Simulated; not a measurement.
Here is a crystal structure:

```cif
data_structure
_symmetry_space_group_name_H-M 'P 1'
_symmetry_Int_Tables_number 1
_cell_length_a 12.1351
_cell_length_b 3.0158
_cell_length_c 5.7510
_cell_angle_alpha 90.000
_cell_angle_beta 103.743
_cell_angle_gamma 90.000
_cell_volume 204.44
loop_
_atom_site_label
_atom_site_type_symbol
_atom_site_fract_x
_atom_site_fract_y
_atom_site_fract_z
_atom_site_occupancy
Ga1 Ga 0.34111 0.00000 0.68569 1
Ga2 Ga 0.15889 0.50000 0.31431 1
Ga3 Ga 0.40930 0.50000 0.20494 1
Ga4 Ga 0.09070 0.00000 0.79506 1
O1 O 0.00357 0.50000 0.74420 1
O2 O 0.49643 0.00000 0.25580 1
O3 O 0.32692 0.50000 0.43780 1
O4 O 0.17308 0.00000 0.56220 1
O5 O 0.16569 0.00000 0.10935 1
O6 O 0.33431 0.50000 0.89065 1
Ga5 Ga 0.84111 0.50000 0.68569 1
Ga6 Ga 0.65889 0.00000 0.31431 1
Ga7 Ga 0.90930 0.00000 0.20494 1
Ga8 Ga 0.59070 0.50000 0.79506 1
O7 O 0.50357 0.00000 0.74420 1
O8 O 0.99643 0.50000 0.25580 1
O9 O 0.82692 0.00000 0.43780 1
O10 O 0.67308 0.50000 0.56220 1
O11 O 0.66569 0.50000 0.10935 1
O12 O 0.83431 0.00000 0.89065 1
```

> What does this file describe?

The solid is Ga$_{2}$O$_{3}$. It belongs to space group C2/m (No. 12) and has a base-centred monoclinic lattice. In the cell are 8 Ga, 12 O, which makes 4 formula units. Ga takes two kinds of site: 4i with six O in a distorted octahedral arrangement at 1.92 to 2.05 Å; 4i with four O in a distorted tetrahedral arrangement at 1.82 to 1.85 Å. O takes three kinds of site: 4i with three Ga in a distorted trigonal planar arrangement at 1.82 to 1.92 Å; 4i with four Ga in a distorted tetrahedral arrangement at 1.85 to 2.05 Å; 4i with three Ga at 1.82 to 1.93 Å. The bonds build a three-dimensional framework.

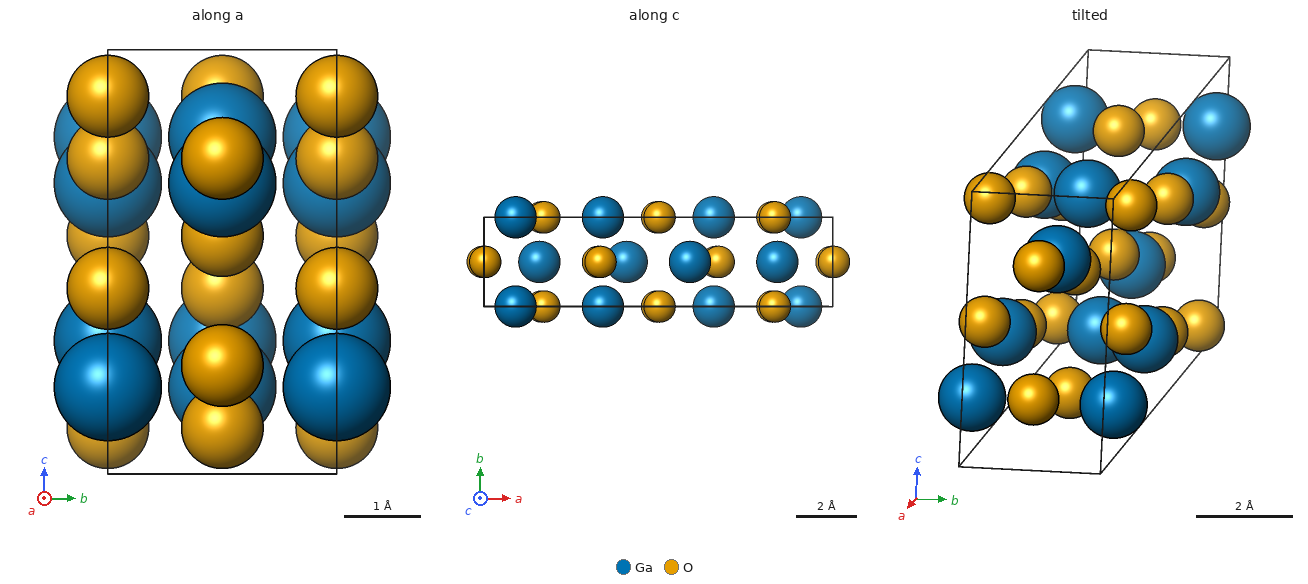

The figure gives a spheres-only picture of the atoms, viewed along the a axis, along the c axis and slightly off an axis. The conventional unit cell is outlined; an atom on or near a face, edge or corner is repeated at each equivalent position.

Its origin is a structure based on an entry of the Materials Project. Cell shown after relaxation with DFT LDA, scalar-relativistic, plane waves, PAW.

Run time: a run of the LDA cell relaxation behind this (10 atoms in its input) took 2.2 min of wall time on 8 threads of Intel Xeon at 2.1 GHz (Emerald Rapids), with a peak memory of 1.1 GiB. The command was `dft run input.yaml --threads 8 --pin off --max-ram 20480MiB --backend cpu --events-out ev --progress --plain --runs-dir out`. The host was shared, so the time is rough. The program was a development build.
